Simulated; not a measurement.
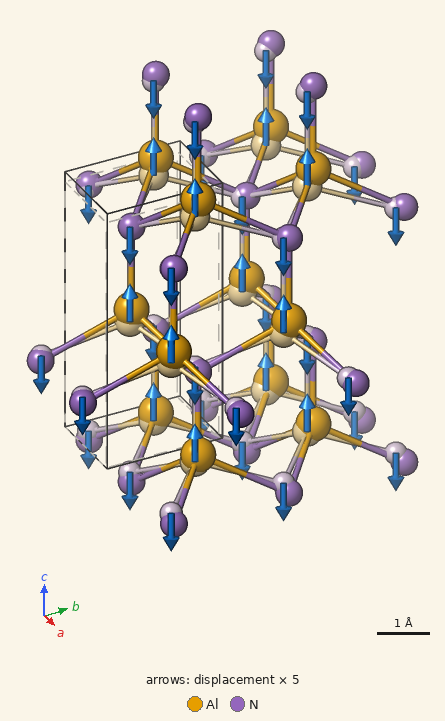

A symmetric starting cell of AlN, drawn pale, and a changed version of it, drawn solid. The blue arrows show how the atoms are displaced (without the part that the change of the cell carries along), magnified 5 times. Besides, the cell is strained by +4.0 % along c and +2.5 % across it (volume +9.4 %). A ball-and-stick model of the cell of the calculation, repeated 2 × 2 × 1 with one cell outlined, seen slightly off an axis.

These are results of DFT PBE, scalar-relativistic, plane waves, PAW, not measurements. Settings: plane-wave cutoff 420 eV; k-point mesh 9 × 9 × 6; occupations gaussian; smearing width 0.02 eV; no spin polarisation.

Q: Describe the displacements and the computed response.

A: Atoms are displaced by 0.16 Å relative to the cell. No relaxation follows. The starting cell wasn't computed here and needn't be at equilibrium, so the pressure needn't be due to the change alone. The pressure is −1.2 GPa (not all of it need come from the change, since the unchanged cell can be under pressure at this level too). The principal stresses (compression positive) are 26.1 GPa along c and −14.9 GPa across it. The largest forces, 5.7 eV/Å, act on Al and N. The forces point straight back along the displacements (cosine −1.00). Among the bonded contacts that change: Al–N 1.917 → 1.682 Å, Al–N 1.885 → 2.053 Å. The space group stays P6_3mc (No. 186).

Cost: the PBE single point behind this (4 atoms in its input) needed 11 s on one thread (processor not recorded). Launch command: `dft run input.yaml --threads 1 --pin off --max-ram 1331MiB --backend cpu --events-out ev --progress --plain --runs-dir out`. The program was a development build.
